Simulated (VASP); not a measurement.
**Optical-spectrum calculation of Sb (part 2 of 3)**

Sb (R-3m, 6 atoms in the cell); Kohn-Sham DFT of a periodic cell, r2SCAN with D4, VASP PAW PBE potentials, recommended, no spin polarisation (VASP 6.6.1); cutoff 520 eV, 7×7×3 k-mesh, fermi-dirac of 0.05 eV. The structure derives from an entry of the Crystallography Open Database. The settings are looser than a standard set-up, so the numbers are not reference values.

Geometry of the input (Å; fractional positions):
```
4.3084  0.0000  0.0000
-2.1542  3.7312  0.0000
0.0000  0.0000  11.2740
Sb 0.0000  0.0000  0.7665
Sb 0.0000  0.0000  0.2335
Sb 0.6667  0.3333  0.0998
Sb 0.6667  0.3333  0.5668
Sb 0.3333  0.6667  0.4332
Sb 0.3333  0.6667  0.9002
```

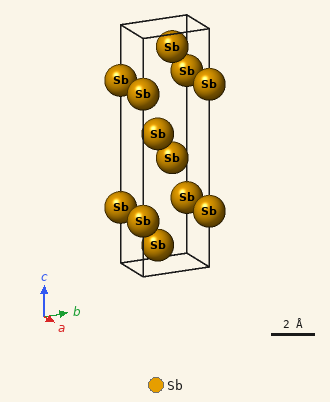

Figure 1. The structure (spheres-only view of the cell of the calculation, seen slightly off an axis).

## Parts of OUTCAR, continued
```
 k-point    20 :       0.2857    0.2857    0.3333
  band No.  band energies     occupation
      1      -3.8610      2.00000
      2      -3.6612      2.00000
      3      -3.2277      2.00000
      4      -2.7093      2.00000
      5      -2.5656      2.00000
      6      -2.4574      2.00000
      7       1.7354      2.00000
      8       2.2106      2.00000
      9       2.3559      2.00000
     10       2.4411      2.00000
     11       3.6734      2.00000
     12       3.7330      2.00000
     13       4.6980      2.00000
     14       5.6282      2.00000
     15       5.7857      2.00000
     16       7.6503      0.00013
     17       8.1177      0.00000
     18       8.7382      0.00000
     19      10.2580      0.00000
     20      10.6327      0.00000
     21      11.5799      0.00000
     22      11.5831      0.00000
     23      11.7736      0.00000
     24      12.2035      0.00000
     25      12.4526      0.00000
     26      12.6020      0.00000
     27      12.6612      0.00000
 [bands above 27 left out]

------------------------ aborting loop because EDIFF is reached ----------------------------------------

  DFT-D4 for vdW energy calculation

  Edisp (eV):   -1.01986

  FORCE on cell =-STRESS in cart. coord.  units (eV):
  Direction    XX          YY          ZZ          XY          YZ          ZX
  --------------------------------------------------------------------------------------
  -------------------------------------------------------------------------------------
  Total      -6.08432    -6.08432     1.18772    -0.00000     0.00000     0.00000
  in kB     -53.78754   -53.78754    10.49991    -0.00000     0.00000     0.00000
  external pressure =      -32.36 kB  Pullay stress =        0.00 kB

 VOLUME and BASIS-vectors are now :
 -----------------------------------------------------------------------------
  energy-cutoff  :      520.00
  volume of cell :      181.23
      direct lattice vectors                 reciprocal lattice vectors
     4.308400000  0.000000000  0.000000000     0.232104726  0.134005726  0.000000000
    -2.154200000  3.731183850  0.000000000     0.000000000  0.268011452  0.000000000
     0.000000000  0.000000000 11.274000000     0.000000000  0.000000000  0.088699663

 POSITION                                       TOTAL-FORCE (eV/Angst)
 -----------------------------------------------------------------------------------
      0.00000      0.00000      8.64163         0.000000     -0.000000      2.028730
      0.00000      0.00000      2.63237         0.000000     -0.000000     -2.028730
      2.15420      1.24373      1.12563         0.000000      0.000000      2.028730
      2.15420      1.24373      6.39037        -0.000000      0.000000     -2.028730
      0.00000      2.48746      4.88363         0.000000     -0.000000      2.028730
      0.00000      2.48746     10.14837        -0.000000      0.000000     -2.028730
 -----------------------------------------------------------------------------------
    total drift:                               -0.000000      0.000000     -0.000000

  FREE ENERGIE OF THE ION-ELECTRON SYSTEM (eV)
  ---------------------------------------------------
  free  energy   TOTEN  =      -161.8272326189 eV

  energy  without entropy=     -161.8240834554  energy(sigma->0) =     -161.82565804

 electrical conductivity sigma (Mega S m-1) (frequency dependency in vasprun.xml)
  --------------------------------------------------------------------------------------
       0.003       0.000      -0.000
       0.000       0.003       0.000
      -0.000      -0.000       0.009

  frequency dependent IMAGINARY DIELECTRIC FUNCTION (independent particle, no local field effects) density-density
     E(ev)      X         Y         Z        XY        YZ        ZX
  --------------------------------------------------------------------------------------------------------------
     0.00000     0.00000     0.00000     0.00000     0.00000     0.00000     0.00000
     0.40514     5.54375     5.54375     3.09971     0.00000    -0.00000     0.00000
     0.81028    52.00668    52.00668     6.59091     0.00000    -0.00000     0.00000
     1.21543    41.34523    41.34523    13.92987     0.00000    -0.00000    -0.00000
     1.62057    68.49340    68.49340    52.66687     0.00000     0.00000    -0.00000
     2.02571    38.93568    38.93568    71.08165     0.00000    -0.00000    -0.00000
     2.43085    23.29716    23.29716    37.75001     0.00000     0.00000     0.00000
     2.83600    12.07774    12.07774    25.76447     0.00000     0.00000    -0.00000
     3.24114     6.36025     6.36025     8.62526     0.00000    -0.00000    -0.00000
     3.64628     3.87297     3.87297     4.06511     0.00000    -0.00000    -0.00000
     4.05142     5.14721     5.14721     6.94281     0.00000     0.00000     0.00000
     4.45657     5.36229     5.36229     3.46110     0.00000    -0.00000    -0.00000
     4.86171     5.45208     5.45208     4.54392     0.00000     0.00000    -0.00000
     5.26685     5.63479     5.63479     5.78796     0.00000     0.00000     0.00000
     5.67199     7.27586     7.27586     6.12048     0.00000    -0.00000    -0.00000
     6.07713     4.22465     4.22465     3.78116     0.00000    -0.00000    -0.00000
     6.48228     2.03928     2.03928     3.21561     0.00000    -0.00000     0.00000
     6.88742     2.99843     2.99843     3.94567     0.00000     0.00000     0.00000
     7.29256     4.21600     4.21600     4.02275     0.00000    -0.00000     0.00000
     7.69770     3.04202     3.04202     4.34886     0.00000    -0.00000     0.00000
     8.10285     2.19357     2.19357     2.05010     0.00000    -0.00000     0.00000
     8.50799     1.67179     1.67179     1.93562     0.00000    -0.00000     0.00000
     8.91313     1.83301     1.83301     1.86890     0.00000     0.00000    -0.00000
     9.31827     1.00514     1.00514     1.04713     0.00000    -0.00000    -0.00000
     9.72342     1.03102     1.03102     1.34472     0.00000     0.00000    -0.00000
    10.12856     0.93810     0.93810     1.03794     0.00000    -0.00000    -0.00000
    10.53370     0.78727     0.78727     1.14009     0.00000    -0.00000    -0.00000
    10.93884     0.80254     0.80254     0.70463     0.00000     0.00000    -0.00000
    11.34398     0.67208     0.67208     0.56059     0.00000     0.00000     0.00000
    11.74913     0.52254     0.52254     0.70546     0.00000    -0.00000     0.00000
    12.15427     0.49071     0.49071     0.59184     0.00000     0.00000    -0.00000
    12.55941     0.60442     0.60442     0.70050     0.00000     0.00000    -0.00000
    12.96455     0.46978     0.46978     0.48580     0.00000     0.00000    -0.00000
    13.36970     0.33453     0.33453     0.44128     0.00000     0.00000     0.00000
    13.77484     0.45877     0.45877     0.51861     0.00000    -0.00000    -0.00000
    14.17998     0.35423     0.35423     0.33620     0.00000    -0.00000    -0.00000
    14.58512     0.28384     0.28384     0.32065     0.00000     0.00000    -0.00000
    14.99027     0.27212     0.27212     0.35821     0.00000    -0.00000     0.00000
    15.39541     0.31023     0.31023     0.31461     0.00000    -0.00000     0.00000
    15.80055     0.24432     0.24432     0.22602     0.00000    -0.00000    -0.00000
    16.20569     0.21705     0.21705     0.23272     0.00000    -0.00000     0.00000
    16.61084     0.17036     0.17036     0.14975     0.00000    -0.00000    -0.00000
    17.01598     0.16033     0.16033     0.14022     0.00000     0.00000     0.00000
    17.42112     0.09573     0.09573     0.08660     0.00000    -0.00000    -0.00000
    17.82626     0.08877     0.08877     0.09106     0.00000     0.00000    -0.00000
    18.23140     0.06636     0.06636     0.06474     0.00000    -0.00000     0.00000
    18.63655     0.05989     0.05989     0.05678     0.00000    -0.00000    -0.00000
    19.04169     0.04670     0.04670     0.05438     0.00000    -0.00000    -0.00000
    19.44683     0.04743     0.04743     0.05636     0.00000     0.00000     0.00000
    19.85197     0.03288     0.03288     0.02890     0.00000    -0.00000     0.00000
    20.25712     0.03453     0.03453     0.03155     0.00000     0.00000    -0.00000
    20.66226     0.02356     0.02356     0.02710     0.00000     0.00000    -0.00000
    21.06740     0.03216     0.03216     0.02783     0.00000     0.00000     0.00000
    21.47254     0.01934     0.01934     0.01675     0.00000    -0.00000     0.00000
    21.87769     0.01648     0.01648     0.01491     0.00000    -0.00000     0.00000
    22.28283     0.01408     0.01408     0.01120     0.00000    -0.00000     0.00000
    22.68797     0.01193     0.01193     0.01157     0.00000    -0.00000     0.00000
    23.09311     0.01100     0.01100     0.00780     0.00000    -0.00000    -0.00000
    23.49825     0.01076     0.01076     0.00939     0.00000    -0.00000     0.00000
    23.90340     0.00782     0.00782     0.00682     0.00000     0.00000     0.00000
    24.30854     0.00666     0.00666     0.00683     0.00000    -0.00000     0.00000
    24.71368     0.00724     0.00724     0.00633     0.00000     0.00000    -0.00000
    25.11882     0.00560     0.00560     0.00491     0.00000     0.00000     0.00000
    25.52397     0.00436     0.00436     0.00559     0.00000     0.00000     0.00000
    25.92911     0.00469     0.00469     0.00528     0.00000    -0.00000    -0.00000
    26.33425     0.00497     0.00497     0.00460     0.00000     0.00000     0.00000
    26.73939     0.00364     0.00364     0.00305     0.00000     0.00000     0.00000
    27.14454     0.00376     0.00376     0.00391     0.00000     0.00000    -0.00000
    27.54968     0.00205     0.00205     0.00272     0.00000     0.00000    -0.00000
    27.95482     0.00252     0.00252     0.00239     0.00000     0.00000    -0.00000
    28.35996     0.00196     0.00196     0.00192     0.00000    -0.00000    -0.00000
    28.76510     0.00165     0.00165     0.00184     0.00000     0.00000     0.00000
    29.17025     0.00126     0.00126     0.00136     0.00000     0.00000     0.00000
    29.57539     0.00118     0.00118     0.00130     0.00000     0.00000     0.00000
    29.98053     0.00116     0.00116     0.00123     0.00000     0.00000     0.00000
    30.38567     0.00097     0.00097     0.00101     0.00000     0.00000     0.00000
    30.79082     0.00092     0.00092     0.00093     0.00000     0.00000     0.00000
    31.19596     0.00089     0.00089     0.00091     0.00000     0.00000     0.00000
    31.60110     0.00085     0.00085     0.00087     0.00000     0.00000     0.00000
    32.00624     0.00078     0.00078     0.00082     0.00000     0.00000    -0.00000
    32.41139     0.00072     0.00072     0.00076     0.00000     0.00000    -0.00000
    32.81653     0.00069     0.00069     0.00073     0.00000     0.00000    -0.00000
    33.22167     0.00066     0.00066     0.00070     0.00000     0.00000    -0.00000
    33.62681     0.00063     0.00063     0.00067     0.00000     0.00000    -0.00000
    34.03195     0.00061     0.00061     0.00065     0.00000     0.00000    -0.00000
    34.43710     0.00058     0.00058     0.00062     0.00000     0.00000    -0.00000
    34.84224     0.00056     0.00056     0.00060     0.00000     0.00000    -0.00000
    35.24738     0.00054     0.00054     0.00058     0.00000     0.00000    -0.00000
    35.65252     0.00052     0.00052     0.00056     0.00000     0.00000    -0.00000
    36.05767     0.00050     0.00050     0.00054     0.00000     0.00000    -0.00000
    36.46281     0.00049     0.00049     0.00052     0.00000     0.00000    -0.00000
    36.86795     0.00047     0.00047     0.00050     0.00000     0.00000    -0.00000
    37.27309     0.00045     0.00045     0.00048     0.00000     0.00000    -0.00000
    37.67824     0.00044     0.00044     0.00047     0.00000     0.00000    -0.00000
    38.08338     0.00042     0.00042     0.00045     0.00000     0.00000    -0.00000
    38.48852     0.00041     0.00041     0.00044     0.00000     0.00000    -0.00000
    38.89366     0.00040     0.00040     0.00042     0.00000     0.00000    -0.00000
    39.29880     0.00038     0.00038     0.00041     0.00000     0.00000    -0.00000
    39.70395     0.00037     0.00037     0.00040     0.00000     0.00000    -0.00000
    40.10909     0.00036     0.00036     0.00038     0.00000     0.00000    -0.00000

  frequency dependent      REAL DIELECTRIC FUNCTION (independent particle, no local field effects) density-density
     E(ev)        X           Y           Z          XY          YZ          ZX
  --------------------------------------------------------------------------------------------------------------
     0.00000    53.86262    53.86262    35.61262     0.00000     0.00000     0.00000
     0.40514    62.06053    62.06053    39.09017     0.00000     0.00000     0.00000
     0.81028    41.93006    41.93006    37.28050     0.00000     0.00000     0.00000
     1.21543    23.45184    23.45184    47.37282     0.00000     0.00000    -0.00000
     1.62057     8.49781     8.49781    30.69615     0.00000     0.00000     0.00000
     2.02571   -12.54249   -12.54249    10.88609    -0.00000    -0.00000    -0.00000
     2.43085   -21.36256   -21.36256   -20.60468    -0.00000     0.00000     0.00000
     2.83600   -12.89854   -12.89854   -13.73414    -0.00000    -0.00000    -0.00000
     3.24114   -10.67905   -10.67905   -19.09203    -0.00000     0.00000     0.00000
     3.64628    -6.16368    -6.16368    -7.71541    -0.00000    -0.00000    -0.00000
     4.05142    -4.02099    -4.02099    -6.07723    -0.00000     0.00000     0.00000
     4.45657    -0.93564    -0.93564    -4.11768    -0.00000    -0.00000     0.00000
     4.86171    -1.98498    -1.98498    -3.07178    -0.00000     0.00000     0.00000
     5.26685    -1.96291    -1.96291    -1.28588    -0.00000    -0.00000     0.00000
     5.67199    -2.96909    -2.96909    -3.64036    -0.00000    -0.00000     0.00000
     6.07713    -5.13826    -5.13826    -2.07272    -0.00000     0.00000    -0.00000
     6.48228    -3.02412    -3.02412    -2.92349    -0.00000    -0.00000     0.00000
     6.88742    -1.34341    -1.34341    -1.06841    -0.00000    -0.00000     0.00000
     7.29256    -1.61844    -1.61844    -1.44847    -0.00000    -0.00000    -0.00000
     7.69770    -3.03112    -3.03112    -4.26378    -0.00000     0.00000    -0.00000
     8.10285    -2.32491    -2.32491    -3.39902    -0.00000     0.00000    -0.00000
     8.50799    -2.09577    -2.09577    -1.88334    -0.00000     0.00000    -0.00000
     8.91313    -2.18397    -2.18397    -2.60921    -0.00000     0.00000    -0.00000
     9.31827    -1.79090    -1.79090    -1.82099    -0.00000     0.00000    -0.00000
     9.72342    -1.44010    -1.44010    -1.71668    -0.00000    -0.00000     0.00000
    10.12856    -1.42314    -1.42314    -1.55918    -0.00000    -0.00000     0.00000
    10.53370    -1.09983    -1.09983    -1.45592    -0.00000    -0.00000    -0.00000
    10.93884    -1.03972    -1.03972    -1.19798    -0.00000     0.00000     0.00000
    11.34398    -0.95533    -0.95533    -1.05375    -0.00000     0.00000     0.00000
    11.74913    -0.76992    -0.76992    -0.91692    -0.00000     0.00000     0.00000
    12.15427    -0.58942    -0.58942    -0.80273    -0.00000    -0.00000    -0.00000
    12.55941    -0.45031    -0.45031    -0.66270    -0.00000    -0.00000    -0.00000
    12.96455    -0.58178    -0.58178    -0.58442    -0.00000    -0.00000    -0.00000
    13.36970    -0.33948    -0.33948    -0.51995    -0.00000    -0.00000    -0.00000
    13.77484    -0.27776    -0.27776    -0.40184    -0.00000    -0.00000     0.00000
    14.17998    -0.29657    -0.29657    -0.37856    -0.00000    -0.00000     0.00000
    14.58512    -0.17073    -0.17073    -0.21170    -0.00000    -0.00000    -0.00000
    14.99027    -0.13701    -0.13701    -0.27297    -0.00000    -0.00000    -0.00000
    15.39541    -0.05483    -0.05483    -0.19324    -0.00000    -0.00000    -0.00000
    15.80055    -0.08424    -0.08424    -0.20748    -0.00000    -0.00000     0.00000
    16.20569    -0.03179    -0.03179    -0.11847    -0.00000    -0.00000     0.00000
    16.61084     0.00843     0.00843    -0.06936    -0.00000     0.00000     0.00000
    17.01598     0.03762     0.03762    -0.01584    -0.00000    -0.00000    -0.00000
    17.42112     0.09410     0.09410     0.06117    -0.00000    -0.00000    -0.00000
    17.82626     0.15651     0.15651     0.10957    -0.00000    -0.00000     0.00000
    18.23140     0.19772     0.19772     0.13584    -0.00000    -0.00000     0.00000
    18.63655     0.24289     0.24289     0.18926    -0.00000    -0.00000     0.00000
    19.04169     0.27580     0.27580     0.23033    -0.00000    -0.00000     0.00000
    19.44683     0.31493     0.31493     0.26077    -0.00000    -0.00000     0.00000
    19.85197     0.35285     0.35285     0.29704    -0.00000    -0.00000     0.00000
    20.25712     0.37439     0.37439     0.34119    -0.00000    -0.00000     0.00000
    20.66226     0.41223     0.41223     0.36850    -0.00000    -0.00000     0.00000
    21.06740     0.43416     0.43416     0.38981    -0.00000    -0.00000     0.00000
    21.47254     0.45255     0.45255     0.41575    -0.00000    -0.00000     0.00000
    21.87769     0.48115     0.48115     0.44459    -0.00000    -0.00000     0.00000
    22.28283     0.50312     0.50312     0.46912    -0.00000    -0.00000     0.00000
    22.68797     0.52203     0.52203     0.48995    -0.00000    -0.00000     0.00000
    23.09311     0.54131     0.54131     0.51081    -0.00000    -0.00000     0.00000
    23.49825     0.55886     0.55886     0.52925    -0.00000    -0.00000     0.00000
    23.90340     0.57584     0.57584     0.54857    -0.00000    -0.00000     0.00000
    24.30854     0.59245     0.59245     0.56609    -0.00000    -0.00000     0.00000
    24.71368     0.60820     0.60820     0.58104    -0.00000    -0.00000     0.00000
    25.11882     0.62158     0.62158     0.59742    -0.00000    -0.00000     0.00000
    25.52397     0.63445     0.63445     0.61001    -0.00000    -0.00000     0.00000
    25.92911     0.64848     0.64848     0.62407    -0.00000    -0.00000     0.00000
    26.33425     0.65904     0.65904     0.63636    -0.00000    -0.00000     0.00000
    26.73939     0.67010     0.67010     0.64748    -0.00000    -0.00000     0.00000
    27.14454     0.68007     0.68007     0.65921    -0.00000    -0.00000     0.00000
    27.54968     0.69108     0.69108     0.66992    -0.00000    -0.00000     0.00000
    27.95482     0.70037     0.70037     0.68044    -0.00000    -0.00000     0.00000
    28.35996     0.71024     0.71024     0.69042    -0.00000    -0.00000     0.00000
    28.76510     0.71876     0.71876     0.69998    -0.00000    -0.00000     0.00000
    29.17025     0.72726     0.72726     0.70867    -0.00000    -0.00000     0.00000
    29.57539     0.73550     0.73550     0.71742    -0.00000    -0.00000     0.00000
    29.98053     0.74322     0.74322     0.72558    -0.00000    -0.00000     0.00000
    30.38567     0.75055     0.75055     0.73346    -0.00000    -0.00000     0.00000
    30.79082     0.75761     0.75761     0.74102    -0.00000    -0.00000     0.00000
    31.19596     0.76435     0.76435     0.74819    -0.00000    -0.00000     0.00000
    31.60110     0.77076     0.77076     0.75504    -0.00000    -0.00000     0.00000
```
